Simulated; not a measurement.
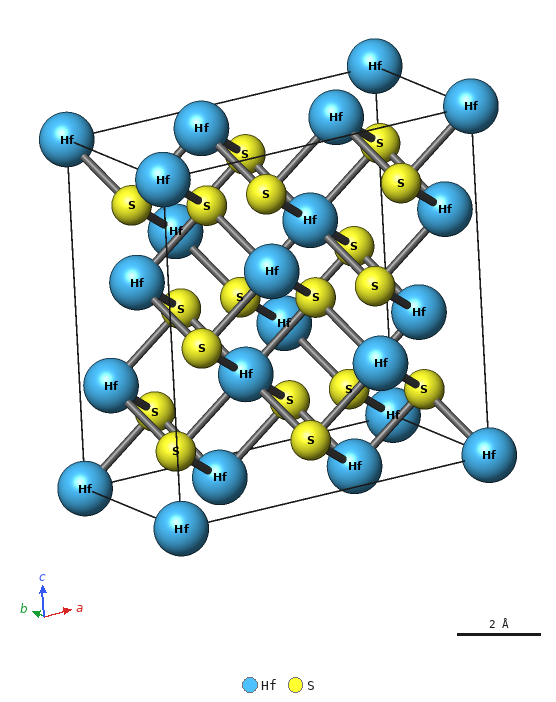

Fig. 1: The input geometry (ball-and-stick view of the cell of the calculation, seen slightly off an axis). An atom can appear more than once, as a periodic image.

## Single-point calculation of HfS₂

The run: single-point calculation of HfS₂ (P-3m1, 27 atoms in the cell). Method and program: DFT, PBE, dispersion d3bj, plane waves, PAW, Ueff = 3 eV on Hf d, no spin polarisation.

The structure derives from a Materials Project entry.

**The program's output**
```
Hf: projections on atomic orbitals take those of the free atom [Kr 4d10] 4f14 5s2 5p6 5d2 6s2, of charge +0.00 (hamiltonian.pseudopotentials.projection_atoms); the dataset's partial waves leave at most 4.9e-5 of an orbital's norm unspanned inside its sphere
S: projections on atomic orbitals take those of the free atom [Ne] 3s2 3p4, of charge +0.00 (hamiltonian.pseudopotentials.projection_atoms); the dataset's partial waves leave at most 1.6e-7 of an orbital's norm unspanned inside its sphere
Engine: dft, x86_64-unknown-linux-gnu
Pseudopotentials: kind: paw
Pseudopotential: Hf, paw, valence charge 26, recommended cutoff 420 eV (normal), Hf.paw
Pseudopotential: S, paw, valence charge 6, recommended cutoff 420 eV (normal), S.paw
Functional definition: PBE
  parameter kappa = 0.804
  parameter beta = 0.06672455060314922
  exchange = pbe_x(kappa = kappa, mu = beta*pi^2/3)
  correlation = pbe_c(beta = beta)
Crystal: 27 atoms, lattice volume = 584.785 Å³
Basis set: ecut = 420 eV, 11377 PW (Γ), exchange–correlation on 120×120×120 points (8 copies of the dense FFT grid, shifted against one another)
Bands: 206, of which v1, the nominal top of the filled ones, is band 171 counted from 1 (170 counted from 0)
Symmetry: 108 space group operations
Space group: P-3m1 (ITA 164), of the structure as read, at distance tolerance 8.4e-5 Å
k-points: 1
Non-local potential: Hf, projectors of the file, l = 0: 3, l = 1: 2, l = 2: 2, l = 3: 3
Non-local potential: S, projectors of the file, l = 0: 2, l = 1: 2, l = 2: 2
PAW form: soft (Blöchl's): semilocal exchange-correlation on the pseudo side does not see the compensation charge
PAW one-centre angular grid: Hf, 590 points (default); XC on 64 Gauss nodes
PAW one-centre angular grid: S, 110 points (default); XC on 64 Gauss nodes
Initial density: superposition of atomic densities (chi_scale 0.1, normalization cell, long waves of neutral atoms under a Hubbard term (reshape's long-wave potential 0.07 eV rms, cloud 2.80 Å wide))
Initial wavefunctions: pseudopotential atomic-orbital guess
Functional: x = pbe(κ = 0.804, μ = 0.2195149727645171), c = pbe(β = 0.06672455060314922)
SCF iter   1: F=—  HF=-157791.558386 eV  |F-HF|=—  |Δ(HF+E_count)|=         —  Δρ=6.07e-2  dr2=6.69e1  ethr=3.10e-3  ⟨swp⟩=6.0  Hψ=662  notcnv=0  defer=14
preconditioner: auto → Resta (q_TF=auto, 2.495 Å⁻¹)  ε∞=5.3  [insulator: Δε(μ)=0.945 eV  Ē_g=12.119 eV  σ=0.010 eV  W_gap=1.00  n_scr=154 (ndim 8)  ℏωp=25.2 eV  f_vac=0.017  D(μ)=0.00/eV (n_scr^D=0)  ε∞_Penn≈5.3]
SCF iter   2: F=—  HF=-157780.322869 eV  |F-HF|=—  |Δ(HF+E_count)|=    1.12e1  Δρ=2.53e-2  dr2=5.67e0  ethr=3.10e-3  ⟨swp⟩=3.0  Hψ=370  notcnv=0  defer=27
SCF iter   3: F=—  HF=-157779.300936 eV  |F-HF|=—  |Δ(HF+E_count)|=    1.02e0  Δρ=1.32e-2  dr2=1.38e0  ethr=1.66e-3  ⟨swp⟩=2.0  Hψ=322  notcnv=0  defer=27
SCF iter   4: F=—  HF=-157779.215157 eV  |F-HF|=—  |Δ(HF+E_count)|=   8.58e-2  Δρ=6.06e-3  dr2=1.86e-1  ethr=4.04e-4  ⟨swp⟩=2.0  Hψ=358  notcnv=0  defer=27
SCF iter   5: F=—  HF=-157779.209674 eV  |F-HF|=—  |Δ(HF+E_count)|=   5.48e-3  Δρ=2.16e-3  dr2=2.37e-2  ethr=5.45e-5  ⟨swp⟩=2.0  Hψ=321  notcnv=0  defer=27
SCF iter   6: F=—  HF=-157779.224654 eV  |F-HF|=—  |Δ(HF+E_count)|=   1.50e-2  Δρ=4.48e-4  dr2=1.38e-3  ethr=6.94e-6  ⟨swp⟩=2.0  Hψ=322  notcnv=0  defer=27
SCF iter   7: F=—  HF=-157779.227289 eV  |F-HF|=—  |Δ(HF+E_count)|=   2.64e-3  Δρ=1.02e-4  dr2=9.57e-5  ethr=4.04e-7  ⟨swp⟩=2.0  Hψ=350  notcnv=0  defer=27
SCF iter   8: F=—  HF=-157779.227098 eV  |F-HF|=—  |Δ(HF+E_count)|=   1.92e-4  Δρ=3.04e-5  dr2=5.48e-6  ethr=2.80e-8  ⟨swp⟩=2.0  Hψ=376  notcnv=0  defer=27
SCF iter   9: F=—  HF=-157779.227107 eV  |F-HF|=—  |Δ(HF+E_count)|=   9.30e-6  Δρ=1.00e-5  dr2=7.87e-7  ethr=1.60e-9  ⟨swp⟩=2.0  Hψ=350  notcnv=0  defer=27
SCF iter  10: F=—  HF=-157779.227109 eV  |F-HF|=—  |Δ(HF+E_count)|=   1.46e-6  Δρ=3.06e-6  dr2=9.22e-8  ethr=2.92e-11  ⟨swp⟩=10.0  Hψ=1166  notcnv=0
SCF iter  11: F=-157779.227109 eV  HF=-157779.227109 eV  |F-HF|=8.67e-9  |Δ(HF+E_count)|=   7.95e-8  Δρ=1.20e-6  dr2=1.94e-8  ethr=2.70e-11  ⟨swp⟩=4.0  Hψ=684  notcnv=0
SCF 1 converged in 11 iterations: F = -157779.227109 eV  dr2 = 1.94e-8
  greatest PAW one-centre occupation: 0.999 electrons in one spin orbital (limit 2), on the Hf atom at site 8 (counted from 0), in its partial waves of l = 0
```

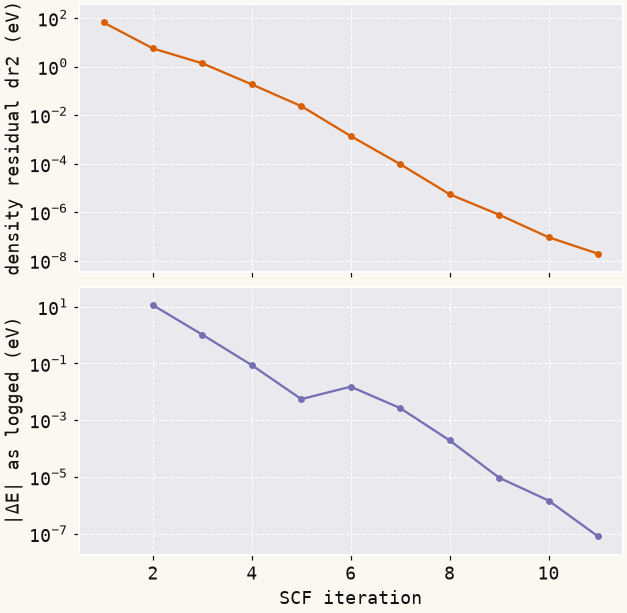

Fig. 2: Convergence of the self-consistent field: density residual dr2 and size of the energy change against the SCF iteration. The residual falls at every step.

```
SCF converged after 11 iterations
Free energy (F): -157779.227109 eV
Harris-Foulkes:  -157779.227109 eV  (|F-HF|=8.67e-9)
Internal energy: -157779.227109 eV  (E = F + TS)
E sigma→0 (E₀):  -157779.227109 eV
Fermi energy:    10.177671 eV
--- Per-component energies (eV) ---
  E_band       = -1710.615036
  E_kinetic    = 5727.657771
  E_local      = -72154.687405  (includes V_loc(G=0)·N_el)
  E_nonlocal   = -10681.463684
  E_hartree    = 33319.542439
  E_xc         = -4452.543366
  E_vxc        = -3974.656511  (∫ρ·V_xc dr)
  E_hubbard    = -1.410874  (on-site DFT+U / exact-exchange correction)
  E_vhub       = -2.821742  (the Hubbard potential's part of the band-sum identity)
  E_paw        = -73147.421280  (= ΣΔE_a)
  E_vpaw       = 12736.246496  (= ΣTr[D̂ρ^β])
  E_aug_tail   = 0.000017  (compensation charges beyond the density's cutoff)
  E_ewald      = -36379.701452
  E_disp       = -9.199273  (pairwise vdW)
  E_smearing   = -0.000000  (= −TS)
  E_closure    = -0.000000  (closes the sum)
  Σ components = -157779.227109   (vs F -157779.227109, Δ=0.00e0)
DFT+U double counting: amf (around mean field; hamiltonian.hubbard.double_counting)
--- Forces (eV/Å), atoms counted from 1 ---
  atom   1  Hf    -0.00000000    -0.00000000     0.00000000
  atom   2  Hf    -0.00000000     0.00000000    -0.00000000
  atom   3  Hf     0.00000000    -0.00000000     0.00000000
  atom   4  Hf    -0.00000000    -0.00000000    -0.00000000
  atom   5  Hf     0.00000000    -0.00000000     0.00000000
  atom   6  Hf    -0.00000000     0.00000000    -0.00000000
  atom   7  Hf     0.00000000    -0.00000000    -0.00000000
  atom   8  Hf    -0.00000000    -0.00000000    -0.00000000
  atom   9  Hf    -0.00000000     0.00000000     0.00000000
  atom  10  S      0.00000000    -0.00000000     0.22773745
  atom  11  S      0.00000000     0.00000000     0.22773745
  atom  12  S      0.00000000    -0.00000000     0.22773745
  atom  13  S      0.00000000    -0.00000000     0.22773745
  atom  14  S      0.00000000     0.00000000     0.22773745
  atom  15  S      0.00000000    -0.00000000     0.22773745
  atom  16  S      0.00000000     0.00000000     0.22773745
  atom  17  S      0.00000000    -0.00000000     0.22773745
  atom  18  S      0.00000000     0.00000000     0.22773745
  atom  19  S     -0.00000000     0.00000000    -0.22773745
  atom  20  S     -0.00000000    -0.00000000    -0.22773745
  atom  21  S     -0.00000000    -0.00000000    -0.22773745
  atom  22  S     -0.00000000    -0.00000000    -0.22773745
  atom  23  S     -0.00000000    -0.00000000    -0.22773745
  atom  24  S     -0.00000000    -0.00000000    -0.22773745
  atom  25  S     -0.00000000     0.00000000    -0.22773745
  atom  26  S     -0.00000000    -0.00000000    -0.22773745
  atom  27  S     -0.00000000     0.00000000    -0.22773745
  max |Σ_I F_I| component: 1.22e-15 eV/Å
--- Stress (GPa, compression-positive) ---
        3.115715      -0.000000       0.000000
        0.000000       3.115715       0.000000
        0.000000      -0.000000      -0.661573
  P = ⅓ Tr σ = 1.8566 GPa (18.566 kbar)
--- Band table (eV) ---
  k-point 0: bands = ["-52.4691", "-52.4655", "-52.4655", "-52.4655", "-52.4655", "-52.4655", "-52.4655", "-52.4622", "-52.4622", "-21.2047", "-21.1856", "-21.1856", "-21.1856", "-21.1856", "-21.1856", "-21.1856", "-21.1715", "-21.1715", "-21.1715", "-21.1715", "-21.1715", "-21.1715", "-21.1713", "-21.1713", "-21.1713", "-21.1713", "-21.1584", "-21.1584", "-21.0627", "-21.0627", "-21.0627", "-21.0627", "-21.0627", "-21.0627", "-21.0271", "-21.0271", "-3.3153", "-2.7487", "-2.7487", "-2.7487",
      "-2.7487", "-2.7487", "-2.7487", "-2.6995", "-2.5202", "-2.5202", "-2.5202", "-2.5202", "-2.5202", "-2.5202", "-2.5091", "-2.5091", "-2.5091", "-2.5091", "-2.4274", "-2.4222", "-2.4222", "-2.4186", "-2.4186", "-2.4186", "-2.4186", "-2.4186", "-2.4186", "-2.4126", "-2.4126", "-2.4126", "-2.4126", "-2.4126", "-2.4126", "-2.4111", "-2.4111", "-2.4111", "-2.4111", "-2.4057", "-2.4057", "-2.4057", "-2.4057", "-2.4057", "-2.4057", "-2.4032",
      "-2.4032", "-2.3985", "-2.3985", "-2.3916", "-2.3916", "-2.3881", "-2.3881", "-2.3881", "-2.3881", "-2.3881", "-2.3881", "-2.3811", "-2.3811", "-2.3811", "-2.3811", "-2.3811", "-2.3811", "-2.3701", "-2.3701", "-2.3640", "-2.3083", "-2.3083", "-2.3083", "-2.3083", "-2.3083", "-2.3083", "-2.0231", "-1.9133", "-1.9133", "-1.9133", "-1.9133", "-1.8039", "-1.8039", "-1.8039", "-1.8039", "-1.8039", "-1.8039", "5.2532", "5.2532", "5.2532",
      "5.2532", "5.2532", "5.2532", "5.8117", "5.8117", "5.8117", "5.8117", "5.8605", "5.8605", "5.9835", "5.9835", "5.9835", "5.9835", "5.9835", "5.9835", "6.0510", "6.6988", "6.6988", "6.8697", "6.8697", "6.8697", "6.8697", "6.8697", "6.8697", "6.8983", "6.8983", "6.8983", "6.8983", "6.8983", "6.8983", "7.2368", "7.2368", "7.6121", "7.6735", "7.6735", "7.6735", "7.6735", "8.4852", "8.4852", "8.4852",
      "8.4852", "8.4852", "8.4852", "8.8742", "8.8742", "8.8742", "8.8742", "8.8742", "8.8742", "9.3679", "9.3679", "10.9875", "10.9875", "10.9875", "10.9875", "10.9875", "10.9875", "11.6510", "11.6510", "12.5408", "12.6081", "12.6081", "12.9864", "12.9864", "12.9864", "12.9864", "13.3101", "13.3101", "13.3101", "13.3101", "13.3101", "13.3101", "13.7438", "13.7438", "13.7438", "13.7438", "13.7438", "13.7438", "15.0022", "15.0022",
      "15.0022", "15.0022", "15.0022", "15.0022", "15.1181", "15.1181"]
Occupation matrices written to [file]
```

This output came from the following input.

**The input**
```yaml
crystal:
  lattice:
    - [5.408794247, -3.1227688145, -5.7703876582]
    - [-5.408794247, -3.1227688145, -5.7703876582]
    - [0.0, 6.245537629, -5.7703876582]
  atoms:
    - { symbol: Hf, position: [0.0, 0.6666666667, 0.3333333333] }
    - { symbol: Hf, position: [0.6666666667, 0.6666666667, 0.6666666667] }
    - { symbol: Hf, position: [0.3333333333, 0.3333333333, 0.3333333333] }
    - { symbol: Hf, position: [0.3333333333, 0.6666666667, 0.0] }
    - { symbol: Hf, position: [0.0, 0.3333333333, 0.6666666667] }
    - { symbol: Hf, position: [0.6666666667, 1.0, 0.3333333333] }
    - { symbol: Hf, position: [0.6666666667, 0.3333333333, 0.0] }
    - { symbol: Hf, position: [0.3333333333, 1.0, 0.6666666667] }
    - { symbol: Hf, position: [0.0, 1.0, 0.0] }
    - { symbol: S, position: [0.1952424506, 0.1952424506, 0.8619091172] }
    - { symbol: S, position: [0.8619091172, 0.1952424506, 0.1952424506] }
    - { symbol: S, position: [0.5285757839, 0.8619091172, 0.8619091172] }
    - { symbol: S, position: [0.5285757839, 0.1952424506, 0.5285757839] }
    - { symbol: S, position: [0.1952424506, 0.8619091172, 0.1952424506] }
    - { symbol: S, position: [0.8619091172, 0.5285757839, 0.8619091172] }
    - { symbol: S, position: [0.8619091172, 0.8619091172, 0.5285757839] }
    - { symbol: S, position: [0.5285757839, 0.5285757839, 0.1952424506] }
    - { symbol: S, position: [0.1952424506, 0.5285757839, 0.5285757839] }
    - { symbol: S, position: [0.1380908828, 0.4714242161, 0.1380908828] }
    - { symbol: S, position: [0.8047575494, 0.4714242161, 0.4714242161] }
    - { symbol: S, position: [0.4714242161, 0.1380908828, 0.1380908828] }
    - { symbol: S, position: [0.4714242161, 0.4714242161, 0.8047575494] }
    - { symbol: S, position: [0.1380908828, 0.1380908828, 0.4714242161] }
    - { symbol: S, position: [0.8047575494, 0.8047575494, 0.1380908828] }
    - { symbol: S, position: [0.8047575494, 0.1380908828, 0.8047575494] }
    - { symbol: S, position: [0.4714242161, 0.8047575494, 0.4714242161] }
    - { symbol: S, position: [0.1380908828, 0.8047575494, 0.8047575494] }
basis:
  xc_grid: 2
kpoints:
  mp_grid: { grid: [1, 1, 1], shift: [0.5, 0.5, 0.5] }
hamiltonian:
  xc: pbe
  dispersion: d3bj
  hubbard: { sites: [{ species: Hf, l: d, u_eff: 3.0 }], double_counting: amf }
scf:
  occupations: { method: gaussian, width: 0.01 }
output:
  forces: true
  eigenvalues: true
  stress: true
```

Command:
```bash
dft run input.yaml --threads 4 --pin off --max-ram 10240MiB --backend cpu --events-out ev --progress --plain --runs-dir out
```

**Results in brief**

| quantity | value |
| --- | --- |
| outcome | converged |
| space group (tolerance 0.01 Å) | P-3m1 (164) |
| electrons treated | 342 |
| free energy | −157779.2271 eV |
| Fermi energy | 10.178 eV |
| gap on the k-point mesh | 1.62 eV |
| pressure | 1.86 GPa |
| largest force (length of the vector) | 0.228 eV/Å |
| hardware | 4 threads of Intel Xeon (Granite Rapids), 192 GiB of memory available, shared host |
| wall time | 2.9 s (CPU time 9.5 s) |
| peak memory | 1 GiB |

**Remarks**

Settings noted for this run: hamiltonian.hubbard set to {"sites": [{"species": "Hf", "l": "d", "u_eff": 3.0}], "double_counting": "amf"}; kpoints.mp_grid.grid set to [1, 1, 1] (from [2, 2, 2]); basis.ecutwfc removed. These settings are looser than, or depart from, a standard set-up, so the numbers are not reference values for this system. The mesh needn't hold the band edges, so the true gap of this method can differ. Spin–orbit coupling is left out, which matters for Hf.
